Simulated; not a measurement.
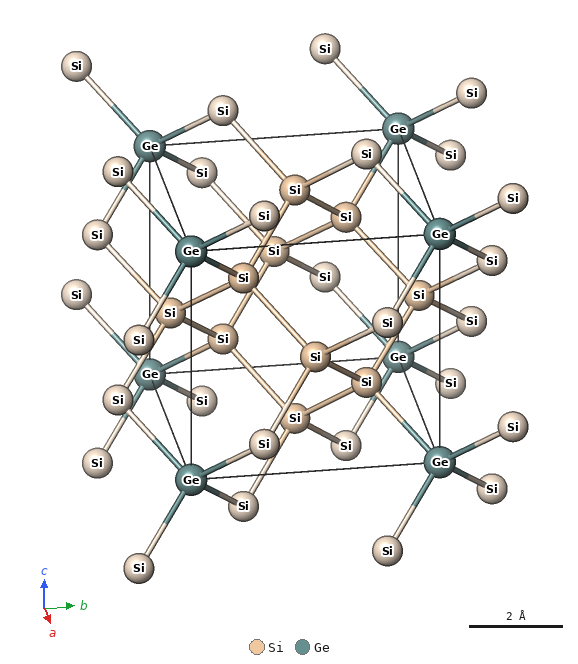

The figure gives a ball-and-stick picture of the atoms, viewed from a general direction. The box is the conventional unit cell; atoms on or close to its faces, edges and corners are drawn wherever they repeat. Outside the box, the atoms bonded to those within are drawn, in fainter colours.

Si$_{7}$Ge, space group P-43m (No. 215), a = 5.47 Å, b = 5.47 Å, c = 5.47 Å, α = 90.00°, β = 90.00°, γ = 90.00°.

Method: DFT, r2SCAN, plane waves, PAW; plane waves up to 500 eV, a 4×4×4 k-point grid, no spin polarisation.

> Predict the gap.

A semiconductor at this level, with a gap of 0.59 eV, direct.

> What is the electronic dielectric constant?

ε∞ averages 12.1.

Origin of the cell: a structure listed in the Materials Project. Earlier steps of the study, as a rule a relaxation of our own, may have changed the cell and positions, so they can lie some per cent off the listed ones. The program was used for an electronic-structure calculation on it.

Time and hardware: the run behind this (8 atoms in its input) took 76 s (wall time) on 4 threads of Intel Xeon Platinum 8259CL (Skylake/Cascade Lake), with a peak memory of 1.6 GiB. The host was shared with other jobs. The program was a development build.
